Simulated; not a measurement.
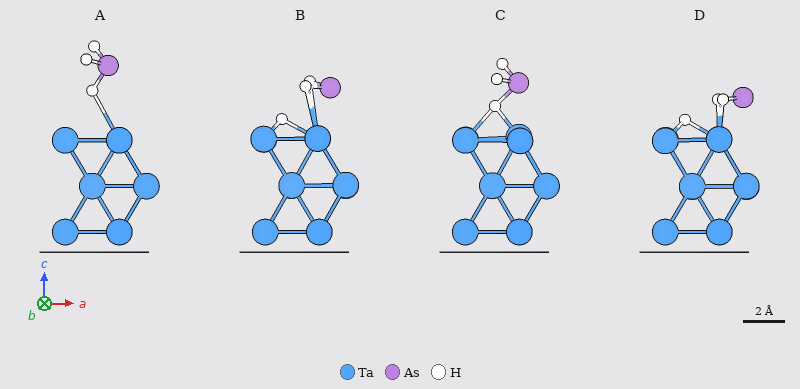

4 geometries from one constrained relaxation of a slab of composition Ta12AsH3 (cut from the Im-3m phase), in shuffled order. Style: ball-and-stick. Shown: the cell of the calculation, outlined in the plane, without the vacuum (origin shifted), along the b axis.

Case: 1 AsH3 a cell, inverted, over a bridge Ta-Ta site. The slab is the (1 1 0) face of Ta with AsH3 on it. 4 atoms are held fixed.

Theory: DFT PBE+D3(BJ), scalar-relativistic, plane waves, PAW. (plane-wave cutoff 420 eV; k-point mesh 4 × 4 × 1; occupations gaussian; smearing width 0.1 eV; no spin polarisation; dipole correction; atoms relaxed in a fixed cell; force threshold 0.04 eV/Å; at most 100 steps)

> Order the frames from highest to lowest energy.

A, C, B, D. They are steps 0, 9, 16, 26, at +3.255 eV per cell of the calculation, +2.749 eV per cell of the calculation, +1.134 eV per cell of the calculation relative to the last. After 25 accepted moves (26 points after the start) the energy has fallen by 3.255 eV per cell of the calculation. Largest force component left free by the constraints: 0.42 eV/Å at the start, 0.015 eV/Å at the end. The line search rejected the trial step at point 24 of the run, counted from 0. The largest move is that of an H atom, 2.88 Å at 24° to the normal (−c side). Largest moves by element: H 2.88 Å, As 2.35 Å, Ta 0.07 Å. The cell doesn't change. Some distances before and after: H–Ta 4.835 → 2.000 Å, H–Ta 4.337 → 2.003 Å, As–Ta 4.947 → 2.649 Å, As–H 1.564 → 3.227 Å. New near contacts form, among them: H–Ta (2.96 → 2.04 Å), H–Ta (3.38 → 1.96 Å), H–Ta (4.34 → 2.00 Å), H–Ta (4.83 → 2.00 Å). Near contacts open, among them: As–H (1.56 → 3.23 Å). Among the angles between lasting bonds that change: Ta–Ta–Ta 180.0° → 176.2°, H–As–H 92.1° → 95.0°, Ta–Ta–Ta 109.8° → 107.3°.

Limits of the set-up: the periodic images lie only 5.7 Å apart, so the values are limited by the cell's size.

Run time: the PBE+D3(BJ) relaxation behind this (16 atoms in its input) took 13 min of wall time on 4 threads of Arm Neoverse V2, with a peak memory of 2.2 GiB. The command was `dft run input.yaml --threads 4 --pin off --max-ram 10240MiB --backend cpu --events-out ev --progress --plain --runs-dir out`. The host was shared, and the program was a development build.
